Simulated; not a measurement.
# Geometry relaxation, with input and output: CuO

The run: geometry relaxation of CuO (4 atoms in the cell). Method and program: DFT r2SCAN, scalar-relativistic, plane waves, PAW.

The structure derives from a Materials Project entry. The run did not end well. Figures and captions count atoms from 1; the log counts them from 0 in places.

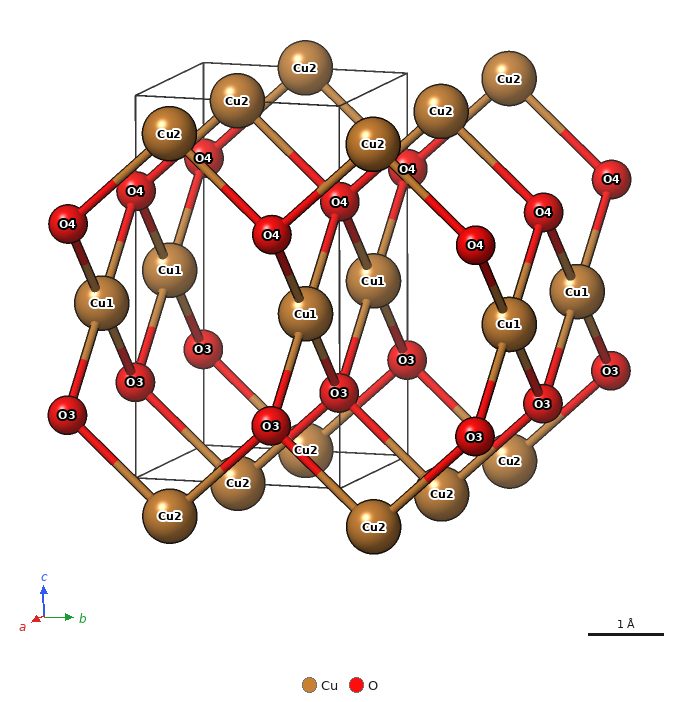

Fig. 1: The structure as given in the input (ball-and-stick view of the cell of the calculation, repeated 2 × 2 × 1, seen slightly off an axis; atoms are numbered from 1 in the order of the input). Near neighbours in the crystal (not all of them lie inside the picture): Cu has 4 O at 1.94 Å; O has 4 Cu at 1.94 Å.

**Input**
```yaml
crystal:
  lattice:
    - [2.8795009639, 0.0, 0.0]
    - [0.039072758, 2.8792794796, 0.0]
    - [0.0174953863, 0.0172449008, 5.1763391994]
  atoms:
    - { symbol: Cu, position: [0.5, 0.0, 0.5], spin: -0.61 }
    - { symbol: Cu, position: [0.0, 0.5, 0.0], spin: 0.61 }
    - { symbol: O, position: [0.00157603, 0.99832822, 0.2501129] }
    - { symbol: O, position: [0.99842397, 0.00167178, 0.7498871] }
basis:
  ecutwfc: 500
kpoints:
  mp_grid: { grid: [14, 14, 8] }
hamiltonian:
  xc: r2scan
scf:
  occupations: { method: gaussian, width: 0.1 }
output:
  forces: true
  stress: true
  eigenvalues: true
  populations: true
magnetization:
  spin_polarized: true
relax:
  adjacent_minimum: "off"
  f_tol: 0.005
  max_steps: 80
  cell: { stress_tol: 0.05 }
```

Run on 2 threads of Intel Xeon @ 2.50GHz (Skylake/Cascade Lake), 189 GiB of memory available, shared host.

Launch command:
```bash
dft run input.yaml --threads 2 --pin off --max-ram 5120MiB --backend cpu --events-out ev --progress --plain --runs-dir out
```

**Output**
```
Engine: dft, x86_64-unknown-linux-gnu
Pseudopotentials: kind: paw
Pseudopotential: Cu, paw, valence charge 19, recommended cutoff 500 eV (meta_gga), Cu.paw
Pseudopotential: O, paw, valence charge 6, recommended cutoff 500 eV (meta_gga), O.paw
Functional definition: r2SCAN
  parameter k0 = 0.174
  parameter k1 = 0.065
  parameter a1 = 4.9479
  exchange = r2scan_x(k0 = k0, k1 = k1, a1 = a1)
  correlation = r2scan_c
Crystal: 4 atoms, lattice volume = 42.916 Å³
Basis set: ecut = 500 eV, 1087 PW (Γ), exchange–correlation on 96×96×160 points (64 copies of the dense FFT grid, shifted against one another)
Bands: 31, of which v1, the nominal top of the filled ones, is band 25 counted from 1 (24 counted from 0)
Symmetry: 2 space group operations
Space group: P-1 (ITA 2), of the structure as read, at distance tolerance 3.5e-5 Å
Magnetic group: BNS 2.4 (UNI 4), of the structure as read, at distance tolerance 3.5e-5 Å
k-points: 788 of 1568
Non-local potential: Cu, projectors of the file, l = 0: 3, l = 1: 2, l = 2: 3, l = 3: 1
Non-local potential: O, projectors of the file, l = 0: 2, l = 1: 2, l = 2: 1
PAW form: soft (Blöchl's): semilocal exchange-correlation on the pseudo side does not see the compensation charge
PAW frozen core: Cu, regenerated for the run's functional (the file was generated under x = pbe(κ = 0.804, μ = 0.2195149727645171), c = pbe(β = 0.06672455060314922))
PAW frozen core: O, regenerated for the run's functional (the file was generated under x = pbe(κ = 0.804, μ = 0.2195149727645171), c = pbe(β = 0.06672455060314922))
PAW one-centre angular grid: Cu, 590 points (default); XC on 160 Gauss nodes
PAW one-centre angular grid: O, 302 points (default); XC on 160 Gauss nodes
Initial density: superposition of atomic densities (chi_scale 0.1, normalization cell, long waves kept (reshape's long-wave potential 0.00 eV rms))
Starting moments: Σ|m| = 1.22 μB on 2 of 4 sites
Starting magnetic order: compensated ferrimagnet; no operation exchanges its spin sublattices
Initial wavefunctions: pseudopotential atomic-orbital guess
Functional: x = r2scan, c = r2scan; τ floored in thin density (d = 2e-4 eV/Å³)
iter 1 solved again at ethr=8.36e-4 eV; its pass at ethr=3.10e-3 eV (dr2=4.18e-1 eV) is discarded
SCF iter   1: F=—  HF=-14396.628296 eV  |F-HF|=—  |Δ(HF+E_count)|=         —  Δρ=4.91e-2 (↑4.87e-2 ↓4.91e-2)  dr2=4.20e-1  dr2_τ=2.26e-2  dr2_m=6.50e-1  M=-0.000 μB ∫|m|=0.494 μB  β_m=0.30  ethr=8.36e-4  ⟨swp⟩=1.8  Hψ=229919  notcnv=0
preconditioner: auto → Kerker (q_TF=auto, 2.799 Å⁻¹)  [metal: Δε(μ)=0.000 eV  Ē_g=13.269 eV  σ=0.100 eV  W_gap=0.00  n_scr=16 (ndim 8)  ℏωp=33.1 eV  f_vac=0.003  D(μ)=1.96/eV (n_scr^D=16)]
spin=Collinear: Kerker preconditioning applied to the charge; magnetization (m = ρ↑ − ρ↓) channel mixes plain (no charge-response kernel on spin).
SCF iter   2: F=—  HF=-14396.925936 eV  |F-HF|=—  |Δ(HF+E_count)|=   2.98e-1  Δρ=3.26e-2 (↑3.26e-2 ↓3.24e-2)  dr2=2.17e-1  dr2_τ=7.33e-3  dr2_m=2.41e-1  M=0.001 μB ∫|m|=0.581 μB  β_m=0.30  ethr=8.36e-4  ⟨swp⟩=2.0  Hψ=72542  notcnv=0  defer=2  κ⁻¹=1.0e0(r=1)
SCF iter   3: F=—  HF=-14397.092932 eV  |F-HF|=—  |Δ(HF+E_count)|=   1.67e-1  Δρ=2.34e-2 (↑2.32e-2 ↓2.34e-2)  dr2=1.56e-1  dr2_τ=3.93e-3  dr2_m=9.78e-2  M=0.001 μB ∫|m|=0.633 μB  β_m=0.30  ethr=4.34e-4  ⟨swp⟩=2.0  Hψ=66011  notcnv=0  defer=282  κ⁻¹=1.7e-2(r=2)
SCF iter   4: F=—  HF=-14397.310463 eV  |F-HF|=—  |Δ(HF+E_count)|=   2.18e-1  Δρ=1.06e-2 (↑1.06e-2 ↓9.01e-3)  dr2=3.48e-2  dr2_τ=7.24e-4  dr2_m=2.69e-2  M=0.007 μB ∫|m|=0.727 μB  β_m=0.30  ethr=3.12e-4  ⟨swp⟩=2.0  Hψ=81257  notcnv=0  defer=282  κ⁻¹=4.1e-3(r=3)
SCF iter   5: F=—  HF=-14397.326939 eV  |F-HF|=—  |Δ(HF+E_count)|=   1.65e-2  Δρ=7.20e-3 (↑7.20e-3 ↓7.04e-3)  dr2=2.39e-2  dr2_τ=4.10e-4  dr2_m=1.28e-2  M=0.003 μB ∫|m|=0.803 μB  β_m=1.00  ethr=6.97e-5  ⟨swp⟩=1.3  Hψ=52553  notcnv=0  defer=895  κ⁻¹=9.1e-4(r=4)
SCF iter   6: F=—  HF=-14397.340646 eV  |F-HF|=—  |Δ(HF+E_count)|=   1.37e-2  Δρ=6.76e-3 (↑6.27e-3 ↓6.76e-3)  dr2=1.75e-2  dr2_τ=1.59e-4  dr2_m=1.20e-2  M=0.005 μB ∫|m|=0.929 μB  β_m=1.00  ethr=4.78e-5  ⟨swp⟩=2.6  Hψ=90353  notcnv=0  defer=1316  κ⁻¹=5.9e-4(r=5)
SCF iter   7: F=—  HF=-14397.346698 eV  |F-HF|=—  |Δ(HF+E_count)|=   6.05e-3  Δρ=4.08e-3 (↑4.01e-3 ↓4.08e-3)  dr2=1.08e-2  dr2_τ=1.55e-4  dr2_m=1.82e-3  M=0.005 μB ∫|m|=0.982 μB  β_m=1.00  ethr=3.50e-5  ⟨swp⟩=2.0  Hψ=97017  notcnv=0  defer=1951  κ⁻¹=1.9e-4(r=6)
SCF iter   8: F=—  HF=-14397.363832 eV  |F-HF|=—  |Δ(HF+E_count)|=   1.71e-2  Δρ=4.55e-3 (↑4.55e-3 ↓4.53e-3)  dr2=7.62e-4  dr2_τ=1.01e-4  dr2_m=7.77e-3  M=0.005 μB ∫|m|=1.070 μB  β_m=1.00  ethr=2.16e-5  ⟨swp⟩=2.2  Hψ=73579  notcnv=0  defer=1984  κ⁻¹=4.6e-6(r=7)
SCF iter   9: F=—  HF=-14397.372418 eV  |F-HF|=—  |Δ(HF+E_count)|=   8.59e-3  Δρ=4.75e-3 (↑4.75e-3 ↓4.70e-3)  dr2=4.71e-3  dr2_τ=7.33e-5  dr2_m=7.45e-3  M=0.005 μB ∫|m|=1.156 μB  β_m=1.00  ethr=1.52e-6  ⟨swp⟩=2.0  Hψ=86988  notcnv=0  defer=1987  κ⁻¹=3.7e-6(r=8)
SCF iter  10: F=—  HF=-14397.381417 eV  |F-HF|=—  |Δ(HF+E_count)|=   9.00e-3  Δρ=4.18e-3 (↑4.18e-3 ↓4.11e-3)  dr2=6.48e-3  dr2_τ=4.37e-5  dr2_m=4.91e-3  M=0.004 μB ∫|m|=1.228 μB  β_m=1.00  ethr=1.52e-6  ⟨swp⟩=2.0  Hψ=88656  notcnv=0  defer=1996  κ⁻¹=2.3e-6(r=8)
SCF iter  11: F=—  HF=-14397.393380 eV  |F-HF|=—  |Δ(HF+E_count)|=   1.20e-2  Δρ=3.75e-3 (↑3.75e-3 ↓3.72e-3)  dr2=6.97e-3  dr2_τ=3.37e-5  dr2_m=3.43e-3  M=0.004 μB ∫|m|=1.288 μB  β_m=1.00  ethr=1.52e-6  ⟨swp⟩=2.0  Hψ=85297  notcnv=0  defer=1996  κ⁻¹=4.8e-6(r=8)
SCF iter  12: F=—  HF=-14397.406467 eV  |F-HF|=—  |Δ(HF+E_count)|=   1.31e-2  Δρ=4.00e-3 (↑4.00e-3 ↓3.98e-3)  dr2=1.12e-2  dr2_τ=4.95e-5  dr2_m=2.98e-3  M=0.004 μB ∫|m|=1.342 μB  β_m=1.00  ethr=1.52e-6  ⟨swp⟩=2.0  Hψ=70164  notcnv=0  defer=1998  κ⁻¹=9.8e-7(r=8)
SCF iter  13: F=—  HF=-14397.419021 eV  |F-HF|=—  |Δ(HF+E_count)|=   1.26e-2  Δρ=5.01e-3 (↑5.01e-3 ↓4.99e-3)  dr2=2.37e-2  dr2_τ=9.25e-5  dr2_m=2.86e-3  M=0.003 μB ∫|m|=1.395 μB  β_m=1.00  ethr=1.52e-6  ⟨swp⟩=2.0  Hψ=70260  notcnv=0  defer=2002  κ⁻¹=7.6e-6(r=8)
SCF iter  14: F=—  HF=-14397.424870 eV  |F-HF|=—  |Δ(HF+E_count)|=   5.85e-3  Δρ=2.70e-3 (↑2.70e-3 ↓2.70e-3)  dr2=7.98e-3  dr2_τ=3.26e-5  dr2_m=5.37e-4  M=0.003 μB ∫|m|=1.421 μB  β_m=1.00  ethr=1.52e-6  ⟨swp⟩=2.0  Hψ=85528  notcnv=0  defer=2015  κ⁻¹=2.6e-7(r=8)
SCF iter  15: F=—  HF=-14397.437762 eV  |F-HF|=—  |Δ(HF+E_count)|=   1.29e-2  Δρ=4.22e-3 (↑4.18e-3 ↓4.22e-3)  dr2=1.88e-2  dr2_τ=7.48e-5  dr2_m=1.45e-3  M=0.002 μB ∫|m|=1.458 μB  β_m=1.00  ethr=1.52e-6  ⟨swp⟩=2.0  Hψ=91110  notcnv=0  defer=2025  κ⁻¹=1.5e-5(r=8)
SCF iter  16: F=—  HF=-14397.444227 eV  |F-HF|=—  |Δ(HF+E_count)|=   6.47e-3  Δρ=4.68e-3 (↑4.67e-3 ↓4.68e-3)  dr2=2.63e-2  dr2_τ=8.46e-5  dr2_m=9.08e-4  M=0.002 μB ∫|m|=1.487 μB  β_m=0.42  ethr=1.52e-6  ⟨swp⟩=2.2  Hψ=69200  notcnv=0  defer=2036
Mixer restart at iter 16: flushing history
spin-set hold released at iteration 16 (site moments' squared step at or under half its running peak, from the soft ceiling on): the magnetisation degrees of freedom join the quasi-Newton model from the next iteration; the mixer history was flushed
SCF iter  17: F=—  HF=-14397.448238 eV  |F-HF|=—  |Δ(HF+E_count)|=   4.01e-3  Δρ=1.89e-3 (↑1.89e-3 ↓1.87e-3)  dr2=4.26e-3  dr2_τ=4.87e-5  dr2_m=2.71e-4  M=0.001 μB ∫|m|=1.489 μB  β_m=0.78  ethr=1.52e-6  ⟨swp⟩=2.0  Hψ=88296  notcnv=0  defer=2045  κ⁻¹=1.0e0(r=1)
SCF iter  18: F=—  HF=-14397.453414 eV  |F-HF|=—  |Δ(HF+E_count)|=   5.18e-3  Δρ=1.40e-3 (↑1.39e-3 ↓1.40e-3)  dr2=1.66e-3  dr2_τ=7.76e-6  dr2_m=3.11e-4  M=0.001 μB ∫|m|=1.506 μB  β_m=0.56  ethr=1.52e-6  ⟨swp⟩=2.0  Hψ=89119  notcnv=0  defer=2071  κ⁻¹=3.3e-2(r=2)
SCF iter  19: F=—  HF=-14397.455739 eV  |F-HF|=—  |Δ(HF+E_count)|=   2.32e-3  Δρ=1.10e-3 (↑1.10e-3 ↓1.09e-3)  dr2=7.29e-4  dr2_τ=5.78e-6  dr2_m=2.64e-4  M=0.001 μB ∫|m|=1.519 μB  β_m=0.31  ethr=1.52e-6  ⟨swp⟩=2.0  Hψ=86313  notcnv=0  defer=2078  κ⁻¹=1.4e-3(r=3)
SCF iter  20: F=—  HF=-14397.457122 eV  |F-HF|=—  |Δ(HF+E_count)|=   1.38e-3  Δρ=4.16e-4 (↑3.93e-4 ↓4.16e-4)  dr2=9.82e-5  dr2_τ=1.75e-6  dr2_m=1.50e-5  M=0.000 μB ∫|m|=1.548 μB  β_m=1.20  ethr=1.46e-6  ⟨swp⟩=2.0  Hψ=86577  notcnv=0  defer=2083  κ⁻¹=5.2e-4(r=4)
SCF iter  21: F=—  HF=-14397.457197 eV  |F-HF|=—  |Δ(HF+E_count)|=   7.57e-5  Δρ=3.61e-4 (↑3.31e-4 ↓3.61e-4)  dr2=8.36e-5  dr2_τ=5.22e-7  dr2_m=8.25e-6  M=0.000 μB ∫|m|=1.551 μB  β_m=1.20  ethr=1.96e-7  ⟨swp⟩=2.1  Hψ=71957  notcnv=0  defer=2099  κ⁻¹=2.3e-4(r=5)
SCF iter  22: F=—  HF=-14397.457270 eV  |F-HF|=—  |Δ(HF+E_count)|=   7.26e-5  Δρ=2.59e-4 (↑2.59e-4 ↓2.46e-4)  dr2=4.45e-5  dr2_τ=2.91e-7  dr2_m=4.89e-6  M=0.000 μB ∫|m|=1.549 μB  β_m=0.35  ethr=1.67e-7  ⟨swp⟩=1.0  Hψ=46648  notcnv=0  defer=2099  κ⁻¹=1.0e-4(r=6)
SCF iter  23: F=—  HF=-14397.457317 eV  |F-HF|=—  |Δ(HF+E_count)|=   4.72e-5  Δρ=1.36e-4 (↑1.36e-4 ↓1.15e-4)  dr2=9.63e-6  dr2_τ=8.06e-8  dr2_m=2.80e-6  M=0.000 μB ∫|m|=1.547 μB  β_m=0.84  ethr=8.90e-8  ⟨swp⟩=2.0  Hψ=84341  notcnv=0  defer=2099  κ⁻¹=1.4e-5(r=7)
SCF iter  24: F=—  HF=-14397.457319 eV  |F-HF|=—  |Δ(HF+E_count)|=   1.96e-6  Δρ=2.68e-5 (↑2.68e-5 ↓2.27e-5)  dr2=8.19e-7  dr2_τ=6.19e-9  dr2_m=4.54e-8  M=0.000 μB ∫|m|=1.545 μB  β_m=1.20  ethr=1.93e-8  ⟨swp⟩=2.0  Hψ=69127  notcnv=0  defer=2099  κ⁻¹=8.4e-6(r=8)
SCF iter  25: F=—  HF=-14397.457319 eV  |F-HF|=—  |Δ(HF+E_count)|=   6.08e-8  Δρ=3.47e-5 (↑3.22e-5 ↓3.47e-5)  dr2=7.38e-7  dr2_τ=5.22e-9  dr2_m=3.94e-8  M=0.000 μB ∫|m|=1.545 μB  β_m=1.20  ethr=1.64e-9  ⟨swp⟩=2.0  Hψ=85244  notcnv=0  defer=2099  κ⁻¹=3.7e-5(r=8)
SCF iter  26: F=—  HF=-14397.457319 eV  |F-HF|=—  |Δ(HF+E_count)|=   2.56e-7  Δρ=1.34e-5 (↑1.34e-5 ↓1.30e-5)  dr2=1.27e-7  dr2_τ=1.10e-9  dr2_m=1.22e-8  M=0.000 μB ∫|m|=1.546 μB  β_m=1.20  ethr=1.48e-9  ⟨swp⟩=2.0  Hψ=84475  notcnv=0  defer=2099  κ⁻¹=1.2e-5(r=8)
SCF iter  27: F=-14397.457320 eV  HF=-14397.457320 eV  |F-HF|=4.70e-8  |Δ(HF+E_count)|=   6.47e-7  Δρ=6.62e-6 (↑6.62e-6 ↓6.62e-6)  dr2=4.01e-8  dr2_τ=2.97e-10  dr2_m=2.03e-10  M=0.000 μB ∫|m|=1.545 μB  ethr=2.00e-10  ⟨swp⟩=8.0  Hψ=207350  notcnv=0
SCF 1 converged in 27 iterations: F = -14397.457320 eV  dr2 = 4.01e-8
  greatest PAW one-centre occupation: 1.000 electrons in one spin orbital (limit 2), on the Cu atom at site 1 (counted from 0), in its partial waves of l = 0
relax step   1: F+E_penalty+E_count = -14397.45732011 eV  Δ(F+E_penalty+E_count) = +0.000e0 eV  max|allowed force component| = 1.338e-2 eV/Å  Δτ_max = 0.0000 Å  P = -0.181 GPa  Ω = 42.916 Å³  (27 SCF iters, dr2 threshold 1.00e-7 eV, accepted)
Crystal: 4 atoms, lattice volume = 42.904 Å³
Initial density: handed on by an earlier stage of this run
Starting moments: Σ|m| = 1.22 μB on 2 of 4 sites; this step starts from the density that it was given
Initial wavefunctions: those handed on with the density
iter 1 solved again at ethr=9.37e-9 eV; its pass at ethr=3.10e-3 eV (dr2=4.68e-6 eV) is discarded
SCF iter   1: F=—  HF=-14397.457359 eV  |F-HF|=—  |Δ(HF+E_count)|=         —  Δρ=8.64e-5 (↑6.43e-5 ↓8.64e-5)  dr2=4.75e-6  dr2_τ=7.25e-6  dr2_m=4.57e-7  M=0.000 μB ∫|m|=1.545 μB  β_m=1.20  ethr=9.37e-9  ⟨swp⟩=2.0  Hψ=207397  notcnv=0
preconditioner: auto → Kerker (q_TF=auto, 2.799 Å⁻¹)  [metal: Δε(μ)=0.002 eV  Ē_g=13.255 eV  σ=0.100 eV  W_gap=0.01  n_scr=16 (ndim 8)  ℏωp=33.1 eV  f_vac=0.048  D(μ)=0.51/eV (n_scr^D=2)]
spin=Collinear: Kerker preconditioning applied to the charge; magnetization (m = ρ↑ − ρ↓) channel mixes plain (no charge-response kernel on spin).
SCF iter   2: F=—  HF=-14397.457374 eV  |F-HF|=—  |Δ(HF+E_count)|=   1.45e-5  Δρ=4.28e-5 (↑4.28e-5 ↓3.42e-5)  dr2=1.10e-6  dr2_τ=1.94e-8  dr2_m=6.93e-8  M=0.000 μB ∫|m|=1.545 μB  β_m=1.20  ethr=9.37e-9  ⟨swp⟩=2.0  Hψ=88273  notcnv=0  κ⁻¹=1.0e0(r=1)
SCF iter   3: F=—  HF=-14397.457374 eV  |F-HF|=—  |Δ(HF+E_count)|=   3.64e-8  Δρ=2.47e-5 (↑2.47e-5 ↓2.34e-5)  dr2=4.27e-7  dr2_τ=8.87e-9  dr2_m=1.60e-8  M=0.000 μB ∫|m|=1.545 μB  β_m=1.20  ethr=6.51e-10  ⟨swp⟩=4.6  Hψ=170752  notcnv=0  κ⁻¹=4.5e-2(r=2)
SCF iter   4: F=-14397.457374 eV  HF=-14397.457374 eV  |F-HF|=1.12e-7  |Δ(HF+E_count)|=   8.53e-8  Δρ=1.38e-5 (↑1.38e-5 ↓1.38e-5)  dr2=1.17e-7  dr2_τ=3.08e-9  dr2_m=2.78e-9  M=0.000 μB ∫|m|=1.545 μB  ethr=6.51e-10  ⟨swp⟩=3.4  Hψ=143349  notcnv=0
SCF 2 converged in 4 iterations: F = -14397.457374 eV  dr2 = 1.17e-7
relax step   2: F+E_penalty+E_count = -14397.45737417 eV  Δ(F+E_penalty+E_count) = -5.406e-5 eV  max|allowed force component| = 7.210e-3 eV/Å  Δτ_max = 0.0004 Å  P = -0.093 GPa  Ω = 42.904 Å³  energy of the carried Pulay correction = +1.082e-5 eV  (4 SCF iters, dr2 threshold 3.25e-7 eV, accepted)
Crystal: 4 atoms, lattice volume = 42.893 Å³
Basis set: ecut = 500 eV, 1083 PW (Γ), exchange–correlation on 96×96×160 points (64 copies of the dense FFT grid, shifted against one another)
iter 1 solved again at ethr=7.72e-9 eV; its pass at ethr=3.10e-3 eV (dr2=3.86e-6 eV) is discarded
SCF iter   1: F=—  HF=-14397.457362 eV  |F-HF|=—  |Δ(HF+E_count)|=         —  Δρ=9.87e-5 (↑9.58e-5 ↓9.87e-5)  dr2=4.59e-6  dr2_τ=2.09e-5  dr2_m=1.02e-6  M=0.000 μB ∫|m|=1.545 μB  β_m=0.79  ethr=7.72e-9  ⟨swp⟩=3.2  Hψ=220836  notcnv=0
preconditioner: auto → Kerker (q_TF=auto, 2.799 Å⁻¹)  [metal: Δε(μ)=0.007 eV  Ē_g=13.256 eV  σ=0.100 eV  W_gap=0.04  n_scr=16 (ndim 8)  ℏωp=33.1 eV  f_vac=0.047  D(μ)=0.51/eV (n_scr^D=2)]
spin=Collinear: Kerker preconditioning applied to the charge; magnetization (m = ρ↑ − ρ↓) channel mixes plain (no charge-response kernel on spin).
SCF iter   2: F=—  HF=-14397.457404 eV  |F-HF|=—  |Δ(HF+E_count)|=   4.23e-5  Δρ=5.71e-5 (↑5.71e-5 ↓5.55e-5)  dr2=1.78e-6  dr2_τ=5.67e-8  dr2_m=1.01e-7  M=0.000 μB ∫|m|=1.545 μB  β_m=1.20  ethr=7.72e-9  ⟨swp⟩=2.0  Hψ=88303  notcnv=0  κ⁻¹=1.0e0(r=1)
SCF iter   3: F=—  HF=-14397.457405 eV  |F-HF|=—  |Δ(HF+E_count)|=   1.16e-6  Δρ=3.87e-5 (↑3.87e-5 ↓3.83e-5)  dr2=9.30e-7  dr2_τ=2.95e-8  dr2_m=3.60e-9  M=0.000 μB ∫|m|=1.545 μB  β_m=0.37  ethr=3.57e-9  ⟨swp⟩=1.0  Hψ=48888  notcnv=0  κ⁻¹=1.3e-2(r=2)
SCF iter   4: F=—  HF=-14397.457407 eV  |F-HF|=—  |Δ(HF+E_count)|=   1.07e-6  Δρ=2.23e-5 (↑2.20e-5 ↓2.23e-5)  dr2=2.57e-7  dr2_τ=7.63e-9  dr2_m=4.92e-8  M=0.000 μB ∫|m|=1.545 μB  β_m=1.20  ethr=1.86e-9  ⟨swp⟩=2.4  Hψ=78159  notcnv=0  κ⁻¹=2.5e-3(r=3)
SCF iter   5: F=—  HF=-14397.457407 eV  |F-HF|=—  |Δ(HF+E_count)|=   4.11e-7  Δρ=1.08e-5 (↑1.08e-5 ↓1.04e-5)  dr2=9.50e-8  dr2_τ=1.97e-9  dr2_m=9.46e-10  M=0.000 μB ∫|m|=1.545 μB  β_m=1.20  ethr=5.13e-10  ⟨swp⟩=2.0  Hψ=75722  notcnv=0  κ⁻¹=1.9e-3(r=4)
```

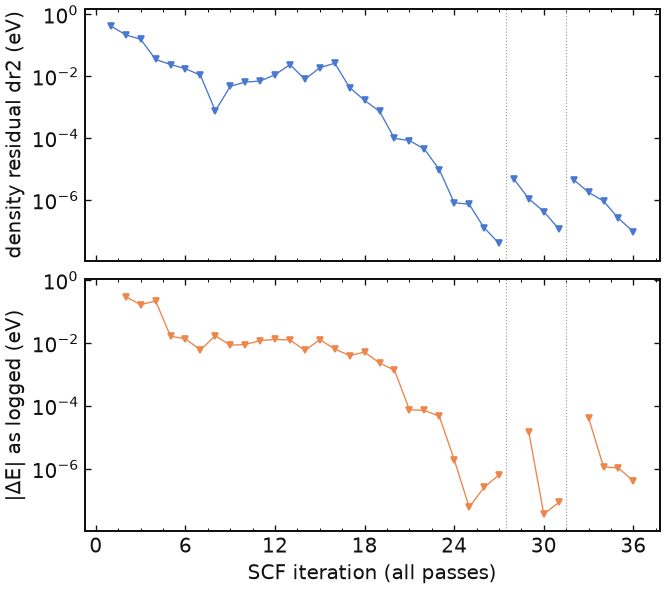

Fig. 2: Convergence of the self-consistent field: density residual dr2 and size of the energy change against the SCF iteration. Dotted lines part the SCF passes that the log prints in full.

**Trajectory as extended XYZ (Å, eV, eV/Å), 2 frames, from step=1 to step=2**
```
4
Lattice="2.8795 0.0000 0.0000 0.0391 2.8793 0.0000 0.0175 0.0172 5.1763" Properties=species:S:1:pos:R:3:forces:R:3 step=1 energy=-14397.45732 pressure_GPa=-0.18
Cu    1.4485    0.0086    2.5882    0.0000   0.0000   0.0000
Cu    0.0195    1.4396    0.0000    0.0000   0.0000   0.0000
O     0.0479    2.8788    1.2947   -0.0021   0.0036  -0.0134
O     2.8881    0.0177    3.8817    0.0021  -0.0036   0.0134
4
Lattice="2.8797 -0.0006 -0.0001 0.0384 2.8799 -0.0001 0.0173 0.0171 5.1733" Properties=species:S:1:pos:R:3:forces:R:3 step=2 energy=-14397.45737 pressure_GPa=-0.09
Cu    1.4485    0.0082    2.5866    0.0000   0.0000   0.0000
Cu    0.0192    1.4400    0.0000    0.0000   0.0000   0.0000
O     0.0471    2.8796    1.2935   -0.0017   0.0029  -0.0072
O     2.8883    0.0169    3.8796    0.0017  -0.0029   0.0072
```

**What the run reported**

```csv
quantity,value
outcome,stopped at the time limit
space group (tolerance 0.01 Å),C2/c (15)
final cell,"a = 2.880 Å, b = 2.880 Å, c = 5.173 Å, α = 89.81°, β = 89.81°, γ = 89.25°"
wall time,14 min (CPU time 27 min)
peak memory,1.9 GiB
```

The run was cut off by its time limit, so the output is incomplete. The electronic state found may not be the lowest one.
